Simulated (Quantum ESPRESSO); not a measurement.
**WS2: relaxation of cell and atoms (part 1 of 2)**

- system: WS2 (6 atoms in the cell)
- method: Kohn-Sham DFT of a periodic cell, PBEsol, DFT+U, GBRV 1.5 PBEsol (Quantum ESPRESSO 7.5)

The structure derives from an entry of the Crystallography Open Database. The run did not end well.

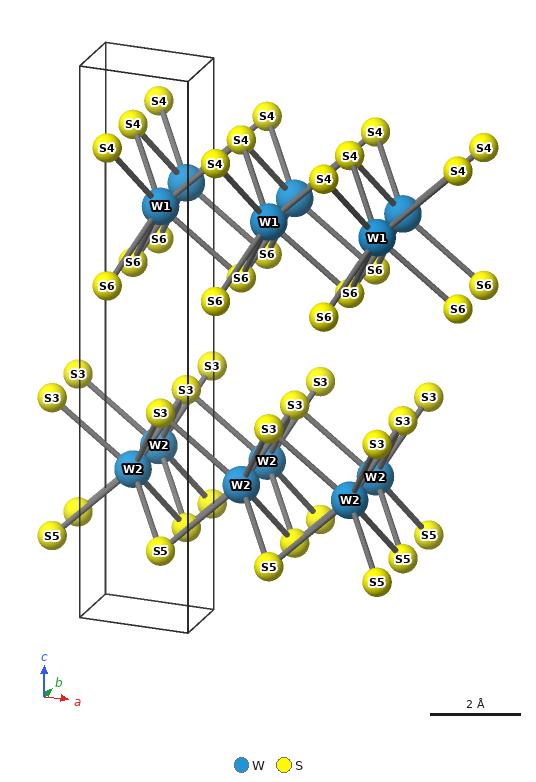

The structure (ball-and-stick view of the cell of the calculation, repeated 3 × 2 × 1, seen slightly off an axis; bonded neighbours outside the cell are drawn too; atoms are numbered from 1 in the order of the input). An atom can appear more than once, as a periodic image. Near neighbours in the periodic cell (some may lie outside the picture): W has 6 S at 2.41 Å; S has 3 W at 2.41 Å.

Input file
```
&CONTROL
  calculation = 'vc-relax'
  prefix = 'pwscf'
  outdir = './tmp'
  pseudo_dir = './pseudo'
  tprnfor = .true.
  tstress = .true.
  disk_io = 'low'
  nstep = 40
  forc_conv_thr = 0.0004
  etot_conv_thr = 1d-05
/
&SYSTEM
  ibrav = 0
  nat = 6
  ntyp = 2
  ecutwfc = 56
  ecutrho = 448
  nbnd = 39
  occupations = 'smearing'
  smearing = 'fd'
  degauss = 0.00367493
/
&ELECTRONS
  conv_thr = 1.2d-09
  electron_maxstep = 120
  mixing_beta = 0.3
/
&IONS
  ion_dynamics = 'bfgs'
/
&CELL
  cell_dynamics = 'bfgs'
  press = 0
  press_conv_thr = 0.3
/
ATOMIC_SPECIES
W    183.8400 w_pbesol_v1.2.uspp.F.UPF
S     32.0600 s_pbesol_v1.4.uspp.F.UPF
CELL_PARAMETERS bohr
   6.0093290763    0.0000000000    0.0000000000
  -3.0046645382    5.2042316397    0.0000000000
   0.0000000000    0.0000000000   23.6215765578
ATOMIC_POSITIONS bohr
W      3.0046645385    1.7347438797   17.7161824184
W     -0.0000000003    3.4694877600    5.9053941395
S      3.0046645385    1.7347438797    8.8580912092
S     -0.0000000003    3.4694877600   20.6688794881
S      3.0046645385    1.7347438797    2.9526970697
S     -0.0000000003    3.4694877600   14.7634853486
K_POINTS automatic
4 4 1 0 0 0
HUBBARD {ortho-atomic}
U W-5d 5.0
```

Hardware: 2 threads of Arm Neoverse N1, 98 GiB of memory available, shared host.

Launched with:
```bash
OMP_NUM_THREADS=1 mpirun -n 2 pw.x -in pw.in > pw.out
```

The program's output
```
This program is part of the open-source Quantum ESPRESSO suite
     for quantum simulation of materials; please cite
         "P. Giannozzi et al., J. Phys.:Condens. Matter 21 395502 (2009);
         "P. Giannozzi et al., J. Phys.:Condens. Matter 29 465901 (2017);
         "P. Giannozzi et al., J. Chem. Phys. 152 154105 (2020);
          URL
     in publications or presentations arising from this work. More details at

     Message from routine setup:
     using ibrav=0 with symmetry is DISCOURAGED, use correct ibrav instead

     Subspace diagonalization in iterative solution of the eigenvalue problem:
     a serial algorithm will be used

     --------------------
     sticks:   dense  smooth     PW     G-vecs:    dense   smooth      PW
     Min         561     279     81                59114    20917    3317
     Max         562     280     82                59119    20926    3326
     Sum        1123     559    163               118233    41843    6643

     Using Slab Decomposition

     bravais-lattice index     =            0
     lattice parameter (alat)  =       6.0093  a.u.
     unit-cell volume          =     738.7398 (a.u.)^3
     number of atoms/cell      =            6
     number of atomic types    =            2
     number of electrons       =        52.00
     number of Kohn-Sham states=           39
     kinetic-energy cutoff     =      56.0000  Ry
     charge density cutoff     =     448.0000  Ry
     scf convergence threshold =      1.2E-09
     mixing beta               =       0.3000
     number of iterations used =            8  plain     mixing
     energy convergence thresh.=      1.0E-05
     force convergence thresh. =      4.0E-04
     press convergence thresh. =      3.0E-01
     Exchange-correlation= SLA  PW   PSX  PSC
                           (   1   4  10   8   0   0   0)
     nstep                     =           40

     Hubbard projectors: ortho-atomic
     Hubbard parameters of DFT+U (Dudarev formulation) in eV:
     U(W-5d) =  5.0000

     Internal variables: lda_plus_u =T, lda_plus_u_kind = 0

     Internal variables: orbital_resolved =F, hub_pot_fix =F, apply_U = F

     celldm(1)=   6.009329  celldm(2)=   0.000000  celldm(3)=   0.000000
     celldm(4)=   0.000000  celldm(5)=   0.000000  celldm(6)=   0.000000

     crystal axes: (cart. coord. in units of alat)
               a(1) = (   1.000000   0.000000   0.000000 )
               a(2) = (  -0.500000   0.866025   0.000000 )
               a(3) = (   0.000000   0.000000   3.930818 )

     reciprocal axes: (cart. coord. in units 2 pi/alat)
               b(1) = (  1.000000  0.577350 -0.000000 )
               b(2) = (  0.000000  1.154701  0.000000 )
               b(3) = (  0.000000 -0.000000  0.254400 )

     PseudoPot. # 1 for W  read from file:
     w_pbesol_v1.2.uspp.F.UPF
     Pseudo is Ultrasoft + core correction, Zval = 14.0
     Generated by new atomic code, or converted to UPF format
     Using radial grid of  923 points,  8 beta functions with:
                l(1) =   0
                l(2) =   0
                l(3) =   0
                l(4) =   1
                l(5) =   1
                l(6) =   2
                l(7) =   2
                l(8) =   3
     Q(r) pseudized with  6 coefficients,  rinner =    1.350   1.350   1.350
                                                       1.350   1.350   1.350
                                                       1.350

     PseudoPot. # 2 for S  read from file:
     s_pbesol_v1.4.uspp.F.UPF
     Pseudo is Ultrasoft + core correction, Zval =  6.0
     Generated by new atomic code, or converted to UPF format
     Using radial grid of  907 points,  6 beta functions with:
                l(1) =   0
                l(2) =   0
                l(3) =   1
                l(4) =   1
                l(5) =   2
                l(6) =   2
     Q(r) pseudized with  8 coefficients,  rinner =    1.300   1.300   1.300
                                                       1.300   1.300

     atomic species   valence    mass     pseudopotential
     W                14.00   183.84000     W ( 1.00)
     S                 6.00    32.06000     S ( 1.00)

     24 Sym. Ops., with inversion, found (12 have fractional translation)

   Cartesian axes

     site n.     atom                  positions (alat units)
         1        W      tau(   1) = (   0.5000000   0.2886751   2.9481132  )
         2        W      tau(   2) = (  -0.0000000   0.5773503   0.9827044  )
         3        S      tau(   3) = (   0.5000000   0.2886751   1.4740566  )
         4        S      tau(   4) = (  -0.0000000   0.5773503   3.4394654  )
         5        S      tau(   5) = (   0.5000000   0.2886751   0.4913522  )
         6        S      tau(   6) = (  -0.0000000   0.5773503   2.4567610  )

     number of k points=     4  Fermi-Dirac smearing, width (Ry)=  0.0037
                       cart. coord. in units 2pi/alat
        k(    1) = (   0.0000000   0.0000000   0.0000000), wk =   0.1250000
        k(    2) = (   0.0000000   0.2886751   0.0000000), wk =   0.7500000
        k(    3) = (   0.0000000  -0.5773503   0.0000000), wk =   0.3750000
        k(    4) = (   0.2500000   0.4330127   0.0000000), wk =   0.7500000

     Dense  grid:   118233 G-vectors     FFT dimensions: (  45,  45, 160)

     Smooth grid:    41843 G-vectors     FFT dimensions: (  30,  30, 120)

     Initial potential from superposition of free atoms

     starting charge      51.7992, renormalised to      52.0000

     negative rho (up, down):  1.224E-01 0.000E+00

     STARTING HUBBARD OCCUPATIONS:

     =================== HUBBARD OCCUPATIONS ===================
     ------------------------ ATOM    1 ------------------------
     Tr[ns(  1)] =   3.90000
     eigenvalues:
       0.390  0.390  0.390  0.390  0.390
     eigenvectors (columns):
       1.000  0.000  0.000  0.000  0.000
       0.000  1.000  0.000  0.000  0.000
       0.000  0.000  1.000  0.000  0.000
       0.000  0.000  0.000  1.000  0.000
       0.000  0.000  0.000  0.000  1.000
     occupation matrix ns (before diag.):
       0.390  0.000  0.000  0.000  0.000
       0.000  0.390  0.000  0.000  0.000
       0.000  0.000  0.390  0.000  0.000
       0.000  0.000  0.000  0.390  0.000
       0.000  0.000  0.000  0.000  0.390
     ------------------------ ATOM    2 ------------------------
     Tr[ns(  2)] =   3.90000
     eigenvalues:
       0.390  0.390  0.390  0.390  0.390
     eigenvectors (columns):
       1.000  0.000  0.000  0.000  0.000
       0.000  1.000  0.000  0.000  0.000
       0.000  0.000  1.000  0.000  0.000
       0.000  0.000  0.000  1.000  0.000
       0.000  0.000  0.000  0.000  1.000
     occupation matrix ns (before diag.):
       0.390  0.000  0.000  0.000  0.000
       0.000  0.390  0.000  0.000  0.000
       0.000  0.000  0.390  0.000  0.000
       0.000  0.000  0.000  0.390  0.000
       0.000  0.000  0.000  0.000  0.390

     Number of occupied Hubbard levels =    7.8000

     Atomic wfc used for Hubbard projectors are orthogonalized

     Starting wfcs are   42 randomized atomic wfcs

     Self-consistent Calculation

     iteration #  1     ecut=    56.00 Ry     beta= 0.30
     Davidson diagonalization with overlap
     ethr =  1.00E-02,  avg # of iterations =  6.0

     =================== HUBBARD OCCUPATIONS ===================
     ------------------------ ATOM    1 ------------------------
     Tr[ns(  1)] =   4.42543
     eigenvalues:
       0.399  0.399  0.452  0.452  0.512
     eigenvectors (columns):
      -0.000  0.000  0.000  0.000  1.000
      -0.991 -0.131  0.000  0.000  0.000
       0.131 -0.991  0.000 -0.000  0.000
       0.000 -0.000 -0.827  0.562  0.000
      -0.000 -0.000 -0.562 -0.827  0.000
     occupation matrix ns (before diag.):
       0.512  0.000  0.000  0.000  0.000
       0.000  0.399  0.000 -0.000 -0.000
       0.000  0.000  0.399 -0.000 -0.000
       0.000 -0.000 -0.000  0.452 -0.000
       0.000 -0.000 -0.000 -0.000  0.452
     ------------------------ ATOM    2 ------------------------
     Tr[ns(  2)] =   4.42543
     eigenvalues:
       0.399  0.399  0.452  0.452  0.512
     eigenvectors (columns):
      -0.000  0.000  0.000  0.000  1.000
      -0.991 -0.131  0.000  0.000  0.000
       0.131 -0.991  0.000 -0.000  0.000
       0.000 -0.000 -0.827  0.562  0.000
      -0.000 -0.000 -0.562 -0.827  0.000
     occupation matrix ns (before diag.):
       0.512  0.000  0.000  0.000  0.000
       0.000  0.399  0.000 -0.000 -0.000
       0.000  0.000  0.399 -0.000 -0.000
       0.000 -0.000 -0.000  0.452 -0.000
       0.000 -0.000 -0.000 -0.000  0.452

     Number of occupied Hubbard levels =    8.8509

     Threshold (ethr) on eigenvalues was too large:
     Diagonalizing with lowered threshold

     Davidson diagonalization with overlap
     ethr =  4.85E-04,  avg # of iterations =  2.0

     negative rho (up, down):  1.243E-01 0.000E+00

     total energy              =    -413.58683081 Ry
     estimated scf accuracy    <       0.26389367 Ry

     iteration #  2     ecut=    56.00 Ry     beta= 0.30
     Davidson diagonalization with overlap
     ethr =  5.07E-04,  avg # of iterations =  2.0

     negative rho (up, down):  1.264E-01 0.000E+00

     total energy              =    -413.61438912 Ry
     estimated scf accuracy    <       0.10508396 Ry

     iteration #  3     ecut=    56.00 Ry     beta= 0.30
     Davidson diagonalization with overlap
     ethr =  2.02E-04,  avg # of iterations =  5.8

     negative rho (up, down):  1.295E-01 0.000E+00

     total energy              =    -413.62226164 Ry
     estimated scf accuracy    <       0.02077946 Ry

     iteration #  4     ecut=    56.00 Ry     beta= 0.30
     Davidson diagonalization with overlap
     ethr =  4.00E-05,  avg # of iterations =  2.5

     negative rho (up, down):  1.323E-01 0.000E+00

     total energy              =    -413.62568871 Ry
     estimated scf accuracy    <       0.00448414 Ry

     iteration #  5     ecut=    56.00 Ry     beta= 0.30
     Davidson diagonalization with overlap
     ethr =  8.62E-06,  avg # of iterations =  3.5

     negative rho (up, down):  1.331E-01 0.000E+00

     total energy              =    -413.62594462 Ry
     estimated scf accuracy    <       0.00157779 Ry

     iteration #  6     ecut=    56.00 Ry     beta= 0.30
     Davidson diagonalization with overlap
     ethr =  3.03E-06,  avg # of iterations =  2.8

     negative rho (up, down):  1.328E-01 0.000E+00

     total energy              =    -413.62617350 Ry
     estimated scf accuracy    <       0.00003410 Ry

     iteration #  7     ecut=    56.00 Ry     beta= 0.30
     Davidson diagonalization with overlap
     ethr =  6.56E-08,  avg # of iterations =  4.8

     negative rho (up, down):  1.327E-01 0.000E+00

     total energy              =    -413.62620746 Ry
     estimated scf accuracy    <       0.00004476 Ry

     iteration #  8     ecut=    56.00 Ry     beta= 0.30
     Davidson diagonalization with overlap
     c_bands:  1 eigenvalues not converged
     ethr =  6.56E-08,  avg # of iterations =  6.5

     negative rho (up, down):  1.322E-01 0.000E+00
```

Run time: the PBEsol+U cell relaxation behind this (6 atoms in its input) was stopped at its time limit after 10 min of wall time on 2 MPI ranks of Arm Neoverse N1. The machine was shared, so the time is rough.
